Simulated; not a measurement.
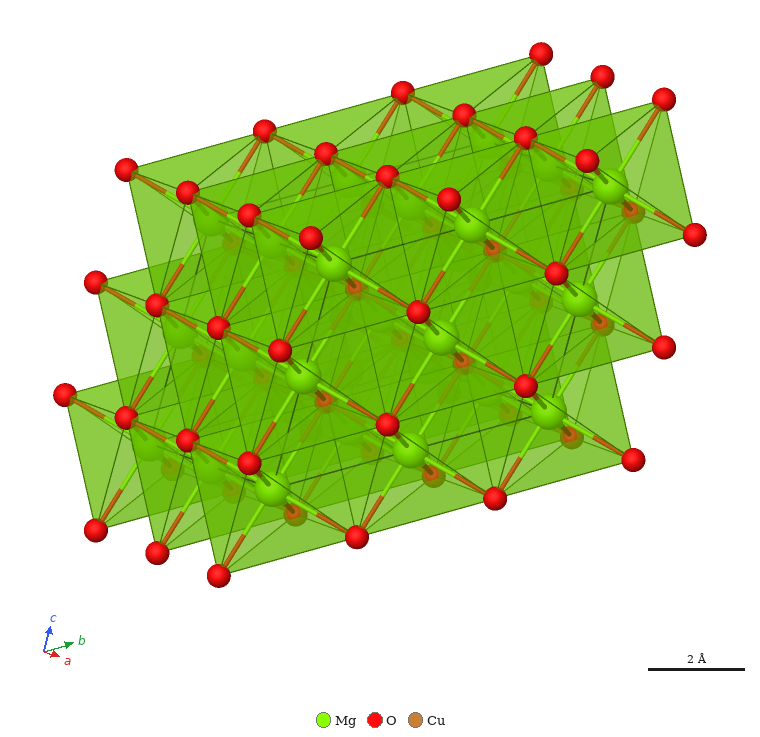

Fig. 1: The structure as given in the input (polyhedral view of the cell of the calculation, seen slightly off an axis; polyhedra are completed across the faces of the cell). An atom can appear more than once, as a periodic image.

## Run report: Mg8CuO8, geometry relaxation (part 1 of 2)

Mg8CuO8 (defect cell, 17 atoms in the cell), computed with DFT PBE, scalar-relativistic, plane waves, PAW, PAW set soft_1, spin-polarised.

The structure derives from an entry of the Crystallography Open Database. It belongs to a series of runs on one base structure; here: end point A relaxed.

Output:
```
Engine: dft, x86_64-unknown-linux-gnu
Pseudopotentials: kind: paw
Pseudopotential: Mg, paw, valence charge 10, recommended cutoff 420 eV (normal), [file]
Pseudopotential: O, paw, valence charge 6, recommended cutoff 420 eV (normal), [file]
Pseudopotential: Cu, paw, valence charge 19, recommended cutoff 420 eV (normal), [file]
Functional definition: PBE
  parameter kappa = 0.804
  parameter beta = 0.06672455060314922
  exchange = pbe_x(kappa = kappa, mu = beta*pi^2/3)
  correlation = pbe_c(beta = beta)
Crystal: 17 atoms, lattice volume = 159.569 Å³
Basis set: ecut = 420 eV, 3119 PW (Γ), exchange–correlation on 90×90×90 points (8 copies of the dense FFT grid, shifted against one another)
Bands: 91, of which v1, the nominal top of the filled ones, is band 74 counted from 1 (73 counted from 0)
Symmetry: 1 space group operations
Space group: P1 (ITA 1), of the structure as read, at distance tolerance 5.4e-5 Å
Magnetic group: BNS 1.1 (UNI 1), of the structure as read, at distance tolerance 5.4e-5 Å
k-points: 8
Non-local potential: Mg, projectors of the file, l = 0: 3, l = 1: 2, l = 2: 1
Non-local potential: O, projectors of the file, l = 0: 2, l = 1: 2, l = 2: 1
Non-local potential: Cu, projectors of the file, l = 0: 3, l = 1: 2, l = 2: 3, l = 3: 1
PAW form: soft (Blöchl's): semilocal exchange-correlation on the pseudo side does not see the compensation charge
PAW one-centre angular grid: Mg, 110 points (default); XC on 64 Gauss nodes
PAW one-centre angular grid: O, 110 points (default); XC on 64 Gauss nodes
PAW one-centre angular grid: Cu, 590 points (default); XC on 64 Gauss nodes
Initial density: superposition of atomic densities (chi_scale 0.1, normalization cell, long waves kept (reshape's long-wave potential 0.08 eV rms))
Starting moments: Σ|m| = 1 μB on 1 of 17 sites
Initial wavefunctions: pseudopotential atomic-orbital guess
Functional: x = pbe(κ = 0.804, μ = 0.2195149727645171), c = pbe(β = 0.06672455060314922)
SCF iter   1: F=—  HF=-26564.491522 eV  |F-HF|=—  |Δ(HF+E_count)|=         —  Δρ=7.46e-2 (↑3.52e-2 ↓7.46e-2)  dr2=9.39e0  dr2_m=2.18e0  M=0.221 μB ∫|m|=0.226 μB  β_m=0.30  ethr=3.10e-3  ⟨swp⟩=6.0  Hψ=5438  notcnv=0  defer=16
preconditioner: auto → Kerker (q_TF=auto, 2.691 Å⁻¹)  [metal: Δε(μ)=0.007 eV  Ē_g=15.247 eV  σ=0.050 eV  W_gap=0.08  n_scr=58 (ndim 8)  ℏωp=25.5 eV  f_vac=0.000  D(μ)=6.34/eV (n_scr^D=58)]
spin=Collinear: Kerker preconditioning applied to the charge; magnetization (m = ρ↑ − ρ↓) channel mixes plain (no charge-response kernel on spin).
SCF iter   2: F=—  HF=-26563.513536 eV  |F-HF|=—  |Δ(HF+E_count)|=   9.78e-1  Δρ=4.50e-2 (↑2.97e-2 ↓4.50e-2)  dr2=4.33e0  dr2_m=1.10e0  M=0.206 μB ∫|m|=0.210 μB  β_m=0.30  ethr=3.10e-3  ⟨swp⟩=2.0  Hψ=2248  notcnv=0  defer=178
SCF iter   3: F=—  HF=-26563.234470 eV  |F-HF|=—  |Δ(HF+E_count)|=   2.79e-1  Δρ=2.36e-2 (↑2.36e-2 ↓2.20e-2)  dr2=1.22e0  dr2_m=5.75e-1  M=0.193 μB ∫|m|=0.197 μB  β_m=0.30  ethr=2.95e-3  ⟨swp⟩=2.9  Hψ=2227  notcnv=0  defer=178
SCF iter   4: F=—  HF=-26563.146770 eV  |F-HF|=—  |Δ(HF+E_count)|=   8.77e-2  Δρ=1.84e-2 (↑1.84e-2 ↓1.31e-2)  dr2=2.14e-1  dr2_m=3.03e-1  M=0.181 μB ∫|m|=0.184 μB  β_m=0.30  ethr=8.32e-4  ⟨swp⟩=2.8  Hψ=2565  notcnv=0  defer=178
SCF iter   5: F=—  HF=-26563.152968 eV  |F-HF|=—  |Δ(HF+E_count)|=   6.20e-3  Δρ=1.47e-2 (↑1.47e-2 ↓7.21e-3)  dr2=9.10e-2  dr2_m=1.58e-1  M=0.177 μB ∫|m|=0.180 μB  β_m=0.30  ethr=1.45e-4  ⟨swp⟩=2.2  Hψ=2672  notcnv=0  defer=178
SCF iter   6: F=—  HF=-26563.172164 eV  |F-HF|=—  |Δ(HF+E_count)|=   1.92e-2  Δρ=9.62e-3 (↑9.62e-3 ↓6.09e-3)  dr2=3.88e-2  dr2_m=8.41e-2  M=0.177 μB ∫|m|=0.179 μB  β_m=0.30  ethr=6.19e-5  ⟨swp⟩=2.0  Hψ=1677  notcnv=0  defer=178
SCF iter   7: F=—  HF=-26563.166251 eV  |F-HF|=—  |Δ(HF+E_count)|=   5.91e-3  Δρ=5.69e-3 (↑5.48e-3 ↓5.69e-3)  dr2=5.86e-3  dr2_m=4.46e-2  M=0.177 μB ∫|m|=0.179 μB  β_m=0.30  ethr=2.64e-5  ⟨swp⟩=2.0  Hψ=1843  notcnv=0  defer=178
SCF iter   8: F=—  HF=-26563.168658 eV  |F-HF|=—  |Δ(HF+E_count)|=   2.41e-3  Δρ=5.02e-3 (↑3.15e-3 ↓5.02e-3)  dr2=4.61e-3  dr2_m=2.37e-2  M=0.179 μB ∫|m|=0.181 μB  β_m=0.30  ethr=3.99e-6  ⟨swp⟩=2.0  Hψ=1779  notcnv=0  defer=178
Mixer restart at iter 8: flushing history
spin-set hold released at iteration 8 (site moments contracting): the magnetisation degrees of freedom join the quasi-Newton model from the next iteration; the mixer history was flushed
SCF iter   9: F=—  HF=-26563.171048 eV  |F-HF|=—  |Δ(HF+E_count)|=   2.39e-3  Δρ=3.72e-3 (↑2.24e-3 ↓3.72e-3)  dr2=3.36e-3  dr2_m=1.26e-2  M=0.182 μB ∫|m|=0.184 μB  β_m=0.65  ethr=3.14e-6  ⟨swp⟩=1.9  Hψ=1357  notcnv=0  defer=178
SCF iter  10: F=—  HF=-26563.173150 eV  |F-HF|=—  |Δ(HF+E_count)|=   2.10e-3  Δρ=3.97e-4 (↑3.97e-4 ↓2.78e-4)  dr2=1.05e-3  dr2_m=1.89e-5  M=0.199 μB ∫|m|=0.203 μB  β_m=0.68  ethr=2.29e-6  ⟨swp⟩=2.0  Hψ=2032  notcnv=0  defer=178
SCF iter  11: F=—  HF=-26563.173074 eV  |F-HF|=—  |Δ(HF+E_count)|=   7.58e-5  Δρ=3.11e-4 (↑3.11e-4 ↓3.03e-4)  dr2=5.23e-4  dr2_m=7.28e-6  M=0.205 μB ∫|m|=0.209 μB  β_m=0.61  ethr=7.12e-7  ⟨swp⟩=2.0  Hψ=2552  notcnv=0  defer=178
SCF iter  12: F=—  HF=-26563.172995 eV  |F-HF|=—  |Δ(HF+E_count)|=   7.93e-5  Δρ=1.23e-4 (↑1.23e-4 ↓9.43e-5)  dr2=2.37e-4  dr2_m=4.37e-6  M=0.209 μB ∫|m|=0.214 μB  β_m=0.80  ethr=3.56e-7  ⟨swp⟩=2.0  Hψ=2446  notcnv=0  defer=178
SCF iter  13: F=—  HF=-26563.172950 eV  |F-HF|=—  |Δ(HF+E_count)|=   4.52e-5  Δρ=6.75e-5 (↑6.75e-5 ↓5.01e-5)  dr2=6.15e-5  dr2_m=9.02e-7  M=0.217 μB ∫|m|=0.222 μB  β_m=0.79  ethr=1.61e-7  ⟨swp⟩=2.0  Hψ=1766  notcnv=0  defer=178
SCF iter  14: F=-26563.172924 eV  HF=-26563.172928 eV  |F-HF|=3.83e-6  |Δ(HF+E_count)|=   2.16e-5  Δρ=3.04e-5 (↑3.04e-5 ↓2.66e-5)  dr2=7.28e-6  dr2_m=2.95e-8  M=0.221 μB ∫|m|=0.227 μB  ethr=1.53e-8  ⟨swp⟩=7.0  Hψ=9630  notcnv=0
SCF 1 converged in 14 iterations: F = -26563.172924 eV  dr2 = 7.28e-6
  greatest PAW one-centre occupation: 1.001 electrons in one spin orbital (limit 2), on the Cu atom at site 16 (counted from 0), in its partial waves of l = 1
relax step   1: F+E_penalty+E_count = -26563.17292425 eV  Δ(F+E_penalty+E_count) = +0.000e0 eV  max|allowed force component| = 5.784e0 eV/Å  Δτ_max = 0.0000 Å  (14 SCF iters, dr2 threshold 2.25e-5 eV, accepted)
Initial density: handed on by an earlier stage of this run
Starting moments: Σ|m| = 1 μB on 1 of 17 sites; this step starts from the density that it was given
Initial wavefunctions: those handed on with the density
iter 1 solved again at ethr=4.24e-4 eV; its pass at ethr=3.10e-3 eV (dr2=6.23e-1 eV) is discarded
SCF iter   1: F=—  HF=-26566.959490 eV  |F-HF|=—  |Δ(HF+E_count)|=         —  Δρ=1.11e-2 (↑1.11e-2 ↓1.08e-2)  dr2=6.24e-1  dr2_m=5.59e-4  M=0.196 μB ∫|m|=0.206 μB  β_m=0.30  ethr=4.24e-4  ⟨swp⟩=1.0  Hψ=5775  notcnv=0  defer=55
preconditioner: auto → Resta (q_TF=auto, 2.691 Å⁻¹)  ε∞=4.0  [insulator: Δε(μ)=0.202 eV  Ē_g=14.700 eV  σ=0.050 eV  W_gap=0.50  n_scr=58 (ndim 8)  ℏωp=25.5 eV  f_vac=0.000  D(μ)=7.07/eV (n_scr^D=58)  ε∞_Penn≈4.0]
spin=Collinear: Resta preconditioning applied to the charge; magnetization (m = ρ↑ − ρ↓) channel mixes plain (no charge-response kernel on spin).
SCF iter   2: F=—  HF=-26566.882243 eV  |F-HF|=—  |Δ(HF+E_count)|=   7.72e-2  Δρ=5.31e-3 (↑5.31e-3 ↓5.30e-3)  dr2=1.50e-1  dr2_m=2.31e-4  M=0.201 μB ∫|m|=0.209 μB  β_m=0.39  ethr=4.24e-4  ⟨swp⟩=2.0  Hψ=1716  notcnv=0  defer=55
preconditioner: auto → Kerker (q_TF=auto, 2.691 Å⁻¹)  [metal: Δε(μ)=0.001 eV  Ē_g=14.702 eV  σ=0.050 eV  W_gap=0.01  n_scr=58 (ndim 8)  ℏωp=25.5 eV  f_vac=0.000  D(μ)=6.94/eV (n_scr^D=58)]
spin=Collinear: Kerker preconditioning applied to the charge; magnetization (m = ρ↑ − ρ↓) channel mixes plain (no charge-response kernel on spin).
[...]
  greatest PAW one-centre occupation: 1.000 electrons in one spin orbital (limit 2), on the Cu atom at site 16 (counted from 0), in its partial waves of l = 0
relax step   2: F+E_penalty+E_count = -26566.86060189 eV  Δ(F+E_penalty+E_count) = -3.688e0 eV  max|allowed force component| = 2.389e0 eV/Å  Δτ_max = 0.1395 Å  (7 SCF iters, dr2 threshold 1.00e-4 eV, accepted)
preconditioner: auto → Resta (q_TF=auto, 2.691 Å⁻¹)  ε∞=4.0  [insulator: Δε(μ)=0.243 eV  Ē_g=14.603 eV  σ=0.050 eV  W_gap=0.55  n_scr=58 (ndim 8)  ℏωp=25.5 eV  f_vac=0.000  D(μ)=7.21/eV (n_scr^D=58)  ε∞_Penn≈4.0]
spin=Collinear: Resta preconditioning applied to the charge; magnetization (m = ρ↑ − ρ↓) channel mixes plain (no charge-response kernel on spin).
  greatest PAW one-centre occupation: 1.000 electrons in one spin orbital (limit 2), on the Mg atom at site 6 (counted from 0), in its partial waves of l = 0
relax step   3: F+E_penalty+E_count = -26568.11628969 eV  Δ(F+E_penalty+E_count) = -1.256e0 eV  max|allowed force component| = 6.635e-1 eV/Å  Δτ_max = 0.1203 Å  (9 SCF iters, dr2 threshold 1.00e-4 eV, accepted)
preconditioner: auto → Kerker (q_TF=auto, 2.691 Å⁻¹)  [metal: Δε(μ)=0.003 eV  Ē_g=14.620 eV  σ=0.050 eV  W_gap=0.03  n_scr=58 (ndim 8)  ℏωp=25.5 eV  f_vac=0.000  D(μ)=6.28/eV (n_scr^D=58)]
spin=Collinear: Kerker preconditioning applied to the charge; magnetization (m = ρ↑ − ρ↓) channel mixes plain (no charge-response kernel on spin).
relax step   4: F+E_penalty+E_count = -26568.22929783 eV  Δ(F+E_penalty+E_count) = -1.130e-1 eV  max|allowed force component| = 1.818e-1 eV/Å  Δτ_max = 0.0408 Å  (8 SCF iters, dr2 threshold 3.40e-5 eV, accepted)
preconditioner: auto → Resta (q_TF=auto, 2.691 Å⁻¹)  ε∞=4.0  [insulator: Δε(μ)=0.545 eV  Ē_g=14.604 eV  σ=0.050 eV  W_gap=0.50  n_scr=58 (ndim 8)  ℏωp=25.5 eV  f_vac=0.000  D(μ)=5.96/eV (n_scr^D=58)  ε∞_Penn≈4.0]
spin=Collinear: Resta preconditioning applied to the charge; magnetization (m = ρ↑ − ρ↓) channel mixes plain (no charge-response kernel on spin).
relax step   5: F+E_penalty+E_count = -26568.23867701 eV  Δ(F+E_penalty+E_count) = -9.379e-3 eV  max|allowed force component| = 2.525e-2 eV/Å  Δτ_max = 0.0280 Å  (7 SCF iters, dr2 threshold 2.48e-6 eV, accepted)
preconditioner: auto → Kerker (q_TF=auto, 2.691 Å⁻¹)  [metal: Δε(μ)=0.001 eV  Ē_g=14.599 eV  σ=0.050 eV  W_gap=0.01  n_scr=58 (ndim 8)  ℏωp=25.5 eV  f_vac=0.000  D(μ)=5.92/eV (n_scr^D=58)]
spin=Collinear: Kerker preconditioning applied to the charge; magnetization (m = ρ↑ − ρ↓) channel mixes plain (no charge-response kernel on spin).
relax step   6: F+E_penalty+E_count = -26568.23867700 eV  Δ(F+E_penalty+E_count) = +1.456e-8 eV  max|allowed force component| = 2.524e-2 eV/Å  Δτ_max = 0.0000 Å  (3 SCF iters, accepted)
```

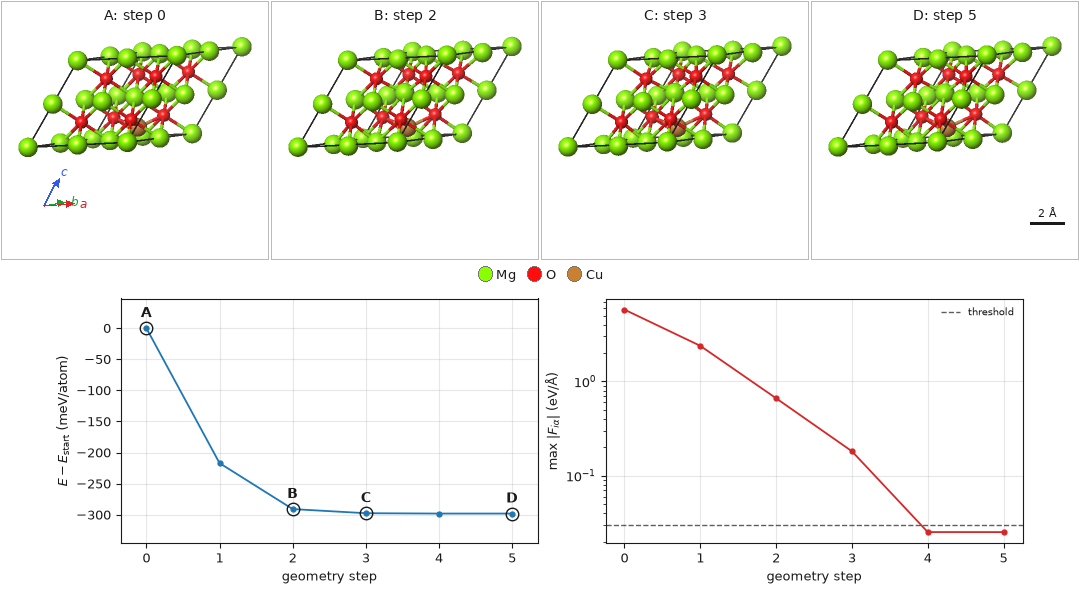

Fig. 2: Frames of the relaxation (ball-and-stick view of the cell of the calculation (origin shifted), seen at an oblique angle) above the curves, on which the letters mark them (the first geometry is step 0 here and step 1 in the log).

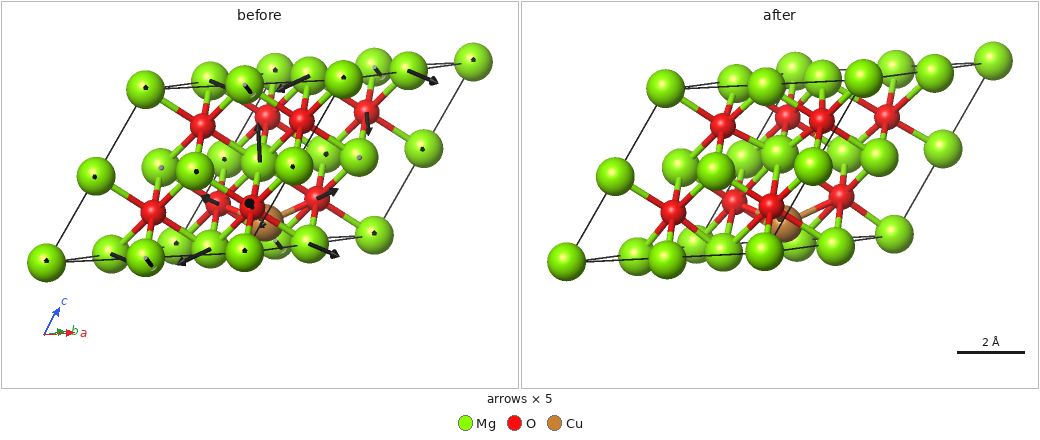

Fig. 3: Before (left) and after (right) the relaxation, at one scale (ball-and-stick view of the cell of the calculation (origin shifted), seen at an oblique angle). The black arrows give the displacements, magnified 5 times. After 5 geometry steps the energy has fallen by 298 meV per atom. Largest force component: 5.8 eV/Å at the start, 0.025 eV/Å at the end. The largest moves, 0.25 Å, are those of Mg1, Mg7 and Mg13. Largest moves by element: Mg 0.25 Å, O 0.15 Å, Cu 0.05 Å. The lattice vectors keep their values. Distances before and after: Mg1–O14 2.152 → 2.381 Å, O6–Cu17 1.813 → 2.013 Å, O2–Cu17 1.863 → 2.014 Å, Mg13–O16 2.153 → 2.020 Å. Among the angles that change: Mg1–O12–Mg7 90.0° → 81.8°, O4–Mg1–O10 90.0° → 97.7°, O4–Mg1–O14 180.0° → 172.5°. (Atoms are counted from 1 in the order of the input.)

```
NSCF: frozen V_eff on 8 k-points
the band table was solved once a step of the walk had ended and its energy, with any forces and stress, was formed, with the checks that follow a solve (7074 applications of the Hamiltonian). They found nothing against the state; the energy, forces and stress were not computed again (output.eigenvalues in the input reference)
Magnetization: 0.2428 μB (73.6214 up, 73.3786 down)
Absolute magnetization: 0.2580 μB (∫|ρ↑−ρ↓|, with the PAW one-centre terms)
Spin contamination: 0.0002 ħ² per cell (⟨S²⟩ above its minimum at these occupations)
Per-site moments (μB) at R_I (Å): [(0.004617513339377982, 0.8334832544475237), (0.01775851315512859, 0.8306483328656347), (0.0013562039303649856, 0.8458913512067028), (0.005363702565381809, 0.833387878406186), (0.004617419409905705, 0.833612399370121), (0.017842036231969644, 0.8305301435241706), (0.004616982914687455, 0.833387878406186), (0.017696211464880172, 0.8307804128504819), (0.00135552366156902, 0.8458866600674769), (0.005366607174420552, 0.8334100299737784), (0.0013627233321208308, 0.8460774893284988), (0.005339966395832488, 0.8334437437935144), (0.004617122725963195, 0.8334100299737784), (0.017711954183057883, 0.8307443328330731), (0.0013582202697625851, 0.8459080725501839), (0.0053552017094221985, 0.8333995398620885), (0.00851552858982375, 0.8305301435241706)]
Free energy (F): -26568.238677 eV
Harris-Foulkes:  -26568.238677 eV  (|F-HF|=1.13e-7)
Internal energy: -26568.231272 eV  (E = F + TS)
E sigma→0 (E₀):  -26568.234975 eV
Entropy (-TS):   -0.007405 eV (-0.436 meV/atom)
Fermi energy:    14.214545 eV
[...]
--- Per-component energies (eV) ---
  E_band       = -2740.194959
  E_kinetic    = 2223.640178
  E_local      = -19531.177781  (includes V_loc(G=0)·N_el)
  E_nonlocal   = 2883.068652
  E_hartree    = 7127.350733
  E_xc         = -877.215519
  E_vxc        = -1124.906114  (∫ρ·V_xc dr)
  E_paw        = -5531.225559  (= ΣΔE_a)
  E_vpaw       = -1445.541544  (= ΣTr[D̂ρ^β])
  E_aug_tail   = 0.006661  (compensation charges beyond the density's cutoff)
  E_ewald      = -12862.678636
  E_smearing   = -0.007405  (= −TS)
  E_closure    = 0.000000  (closes the sum)
  Σ components = -26568.238677   (vs F -26568.238677, Δ=0.00e0)
--- Forces (eV/Å), atoms counted from 1 ---
  atom   1  Mg     0.02418508    -0.02454862     0.02417656
  atom   2  O      0.02468667    -0.02333986     0.02456659
  atom   3  Mg    -0.01729440     0.01807861     0.01773362
  atom   4  O     -0.02144736     0.02070229     0.02097470
  atom   5  Mg    -0.02505827    -0.02512850    -0.02504669
  atom   6  O     -0.02510956    -0.02468766    -0.02523783
  atom   7  Mg     0.02373560     0.02376170    -0.02403541
  atom   8  O      0.02391603     0.02428437    -0.02312305
  atom   9  Mg     0.01782565     0.01809478    -0.01738628
  atom  10  O      0.02107301     0.02086180    -0.02152633
  atom  11  Mg    -0.01711259    -0.01684084    -0.01719006
  atom  12  O     -0.02003752    -0.02033531    -0.01995717
  atom  13  Mg    -0.02414935     0.02387054     0.02383512
  atom  14  O     -0.02316883     0.02445984     0.02397123
  atom  15  Mg     0.01780316    -0.01701550     0.01772665
  atom  16  O      0.02042851    -0.02126109     0.02048978
  atom  17  Cu    -0.00028645    -0.00097735     0.00002147
  max |Σ_I F_I| component: 2.08e-5 eV/Å
--- Band table (eV; the first three rows and the last of 16) ---
  k-point 0 ↑: bands = ["-100.9069", "-64.0372", "-64.0245", "-64.0245", "-64.0244", "-63.4555", "-63.4518", "-63.4502", "-63.4494", "-58.3418", "-58.3414", "-58.3409", "-30.9442", "-30.8513", "-30.8512", "-30.8512", "-30.7753", "-30.7753", "-30.7659", "-30.7659", "-30.7659", "-30.7359", "-30.7359", "-30.7358", "-30.2481", "-30.2316", "-30.2315", "-30.2309", "-30.2217", "-30.2215", "-30.2051", "-30.2046", "-30.2037", "-30.1903", "-30.1889", "-30.1883", "-8.6727", "-7.6743", "-7.6738", "-7.6734", "-7.3613", "-6.8869", "-6.8866", "-6.8859", "3.5602", "4.0691", "4.0693", "4.0693", "4.2084", "4.5564", "4.5564", "6.7355", "6.7361", "6.7375", "7.0249", "7.0257", "7.0262", "7.1033", "7.1034", "7.1036", "7.4627", "7.4627", "7.9419", "7.9428", "7.9431", "8.1524", "8.1528", "8.1530", "9.2521", "9.2522", "10.0190", "10.0193", "10.0196", "12.1363", "14.8232", "15.8136", "15.8139", "15.8147", "16.8948", "17.2102", "17.2117", "17.2145", "17.7637", "17.7637", "20.1222", "20.3267", "20.3295", "20.3307", "20.7020", "20.7020", "22.2013"]
```

The PBE relaxation behind this (17 atoms in its input) took 62 s (wall time) on 2 threads of Intel Xeon Platinum 8175M (Skylake/Cascade Lake), with a peak memory of 0.67 GiB. Command: `dft run input.yaml --threads 2 --pin off --max-ram 5120MiB --backend cpu --events-out ev --progress --plain --runs-dir out`. The host was shared, and the program was a development build.
